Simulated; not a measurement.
# Calculations on MnAl

**1. Relaxation**

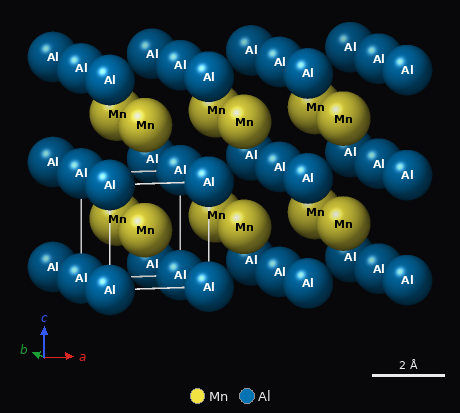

Starting structure of solid MnAl (set up in P4/mmm). A spheres-only model of the cell of the calculation, repeated 3 × 2 × 2 with one cell outlined, seen slightly off an axis.

Case: uniaxial strain along c of +2.0 %; a, b and atoms relaxed.

All numbers below come from DFT PBEsol, scalar-relativistic, plane waves, PAW.

Input file:
```yaml
crystal:
  lattice:
    - [2.8996593937, 0.0, 0.0]
    - [0.0, 2.8996593937, 0.0]
    - [0.0, 0.0, 2.9725151574]
  atoms:
    - { symbol: Mn, position: [0.5, 0.5, 0.5], spin: 1.99 }
    - { symbol: Al, position: [0.0, 0.0, 0.0] }
basis:
  ecutwfc: 420
kpoints:
  mp_grid: { grid: [14, 14, 14] }
hamiltonian:
  xc: pbesol
scf:
  occupations: { method: gaussian, width: 0.1 }
output:
  forces: true
  stress: true
  eigenvalues: true
  populations: true
magnetization:
  spin_polarized: true
relax:
  adjacent_minimum: "off"
  f_tol: 0.008
  max_steps: 40
  cell: { stress_tol: 0.05, fix: [c, angles] }
```

Q: Where does the relaxation end?

A: No atom moves by more than 0.005 Å relative to the cell. Cell: a = b 2.900 → 2.882 Å (−0.6 %), c unchanged at 2.973 Å. Volume −1.2 %. Near-neighbour distances that change, for instance: Al2–Al2 2.900 → 2.882 Å, Mn1–Mn1 2.900 → 2.882 Å, Mn1–Al2 2.532 → 2.522 Å. The space group stays P4/mmm (No. 123). After 2 accepted moves (3 points after the start) the energy has fallen by 1.8 meV per cell of the calculation. All forces vanish by symmetry, so only the cell relaxes. The pressure goes from −1.61 to 0.38 GPa. At 1 point the geometry stayed and the basis and grid were re-selected for the new cell (energy shift of 0.1 meV per cell of the calculation at most each time). The run took roughly 60 core-seconds on a shared host.

**2. Relaxation**

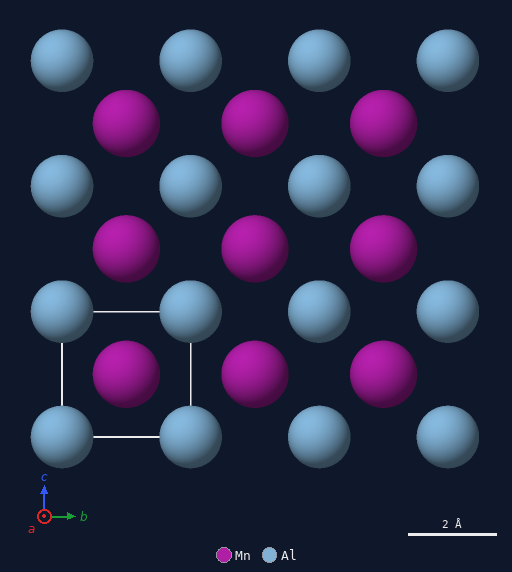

This is the input geometry for a relaxation of a crystal of MnAl (set up in P4/mmm). The picture is a spheres-only view of the cell of the calculation, repeated 1 × 3 × 3 with one cell outlined, seen along the a axis.

Case: uniaxial strain along c of -2.0 %; a, b and atoms relaxed.

All numbers below come from an electronic-structure code, DFT PBEsol, scalar-relativistic, plane waves, PAW.

Input
```yaml
crystal:
  lattice:
    - [2.9288016992, 0.0, 0.0]
    - [0.0, 2.9288016992, 0.0]
    - [0.0, 0.0, 2.8559459355]
  atoms:
    - { symbol: Mn, position: [0.5, 0.5, 0.5], spin: 1.99 }
    - { symbol: Al, position: [0.0, 0.0, 0.0] }
basis:
  ecutwfc: 420
kpoints:
  mp_grid: { grid: [14, 14, 14] }
hamiltonian:
  xc: pbesol
scf:
  occupations: { method: gaussian, width: 0.1 }
output:
  forces: true
  stress: true
  eigenvalues: true
  populations: true
magnetization:
  spin_polarized: true
relax:
  adjacent_minimum: "off"
  f_tol: 0.008
  max_steps: 40
  cell: { stress_tol: 0.05, fix: [c, angles] }
```

What does the optimiser find from here?

No atom moves by more than 0.005 Å relative to the cell. Cell: a = b 2.929 → 2.944 Å (+0.5 %), c unchanged at 2.856 Å. Volume +1.1 %. Near-neighbour distances that change, for instance: Al2–Al2 2.929 → 2.944 Å, Mn1–Mn1 2.929 → 2.944 Å, Mn1–Al2 2.516 → 2.525 Å. The space group stays P4/mmm (No. 123). The energy falls by 1.5 meV per cell of the calculation in 2 accepted moves (3 points after the start). All forces vanish by symmetry, so only the cell relaxes. Pressure: 1.74 GPa at the start and −0.07 GPa at the end. At 1 point the geometry stayed and the basis and grid were re-selected for the new cell (energy shift of 0.1 meV per cell of the calculation at most each time).

History of the run:

| step | E − E(0), meV/atom | pressure, GPa | volume, Å³/atom | note |
| --- | --- | --- | --- | --- |
| 0 | 0.00 | 1.74 | 12.249 |  |
| 1 | -0.62 | 0.60 | 12.331 |  |
| 2 | -0.72 | -0.08 | 12.380 |  |
| 3 | -0.76 | -0.07 | 12.380 | same geometry, new basis |

**3. Series**

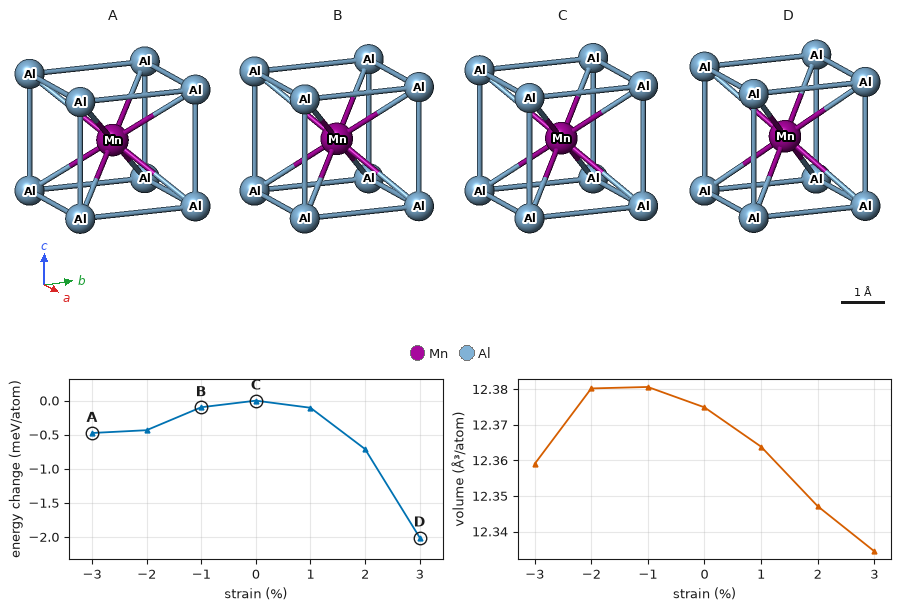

Members of a series of calculations on crystalline MnAl (set up in Pm-3m), marked on the first curve. A ball-and-stick model of the cell of the calculation, seen slightly off an axis.

Computed with an electronic-structure code, DFT PBEsol, scalar-relativistic, plane waves, PAW. Settings: plane-wave cutoff 420 eV; k-point mesh 14 × 14 × 14; occupations gaussian; smearing width 0.1 eV; collinear spin.

Describe the series.

Uniaxial strain along c; a, b and atoms relaxed. A (strain −3.0 %): energy change −0.5 meV/atom, volume 12.36 Å³ per atom. B (strain −1.0 %): energy change −0.1 meV/atom, volume 12.38 Å³ per atom. C (strain 0.0 %): energy change 0.0 meV/atom, volume 12.37 Å³ per atom. D (strain 3.0 %): energy change −2.0 meV/atom, volume 12.33 Å³ per atom. The rest compares A with D. Cell: a = b 2.957 → 2.867 Å (−3.1 %), c 2.827 → 3.002 Å (+6.2 %). Volume −0.2 %. Among the bonded contacts that change: Mn–Mn 2.827 → 3.002 Å, Al–Al 2.827 → 3.002 Å, Mn–Mn 2.957 → 2.867 Å.
